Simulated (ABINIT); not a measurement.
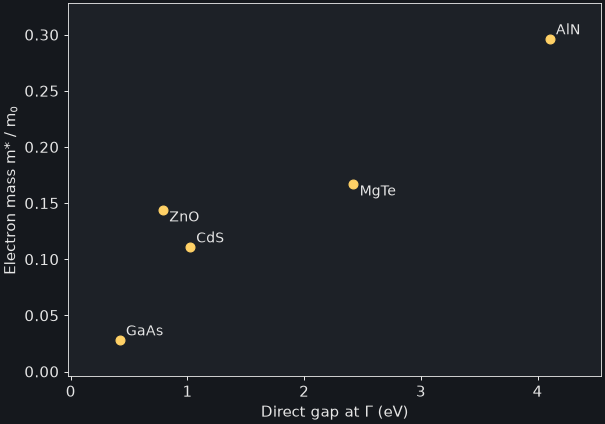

Electron mass at the conduction-band bottom at Γ (harmonic mean of the principal masses, from density-functional perturbation theory in ABINIT) against the direct gap on the same cell, functional and potentials, for wurtzite compounds. No spin polarisation, no spin-orbit coupling; potentials: PseudoDojo NC SR LDA v0.4.1 standard and PseudoDojo NC SR PBEsol v0.4.1 standard.

> How does the electron mass follow the gap?

The two-band k·p rule m0/m* = 1 + Ep/Eg turns each pair into an energy Ep: GaAs 14.7, ZnO 4.7, CdS 8.2, MgTe 12.1 and AlN 9.8 eV, with a median of 9.8 eV. Ep varies from compound to compound, so the gap fixes the mass only roughly.

| compound | functional | a (Å) | gap at Γ (eV) | m*/m0 |
| --- | --- | --- | --- | --- |
| GaAs | PBEsol | 3.991 | 0.419 | 0.0278 |
| ZnO | LDA | 3.249 | 0.790 | 0.144 |
| CdS | LDA | 4.077 | 1.021 | 0.111 |
| MgTe | PBEsol | 4.520 | 2.422 | 0.167 |
| AlN | PBEsol | 3.113 | 4.104 | 0.296 |

This Ep is only what the two-band rule gives at this level of theory; tabulated Kane energies are larger. An understated gap makes such a mass too light. Spin-orbit coupling is left out, which matters for Te and As. The usual form of GaAs is zincblende. ZnO: the cell was built from a pattern and not relaxed, so its bond lengths can be off.

Cost: 10 timed runs behind this (inputs of 4 atoms) took 20 s to 5.7 min of wall time each (median 2.4 min), on one thread of various AMD EPYC and Arm Neoverse processors. Among them: LDA single point (2 runs), 53 s to 2.4 min each; PBEsol single point (3 runs), 39 s to 2.4 min each. Launch command: `abinit run.abi > log 2>&1`. Each time covers all that its run computed. The hosts were shared with other jobs, which can slow a run.
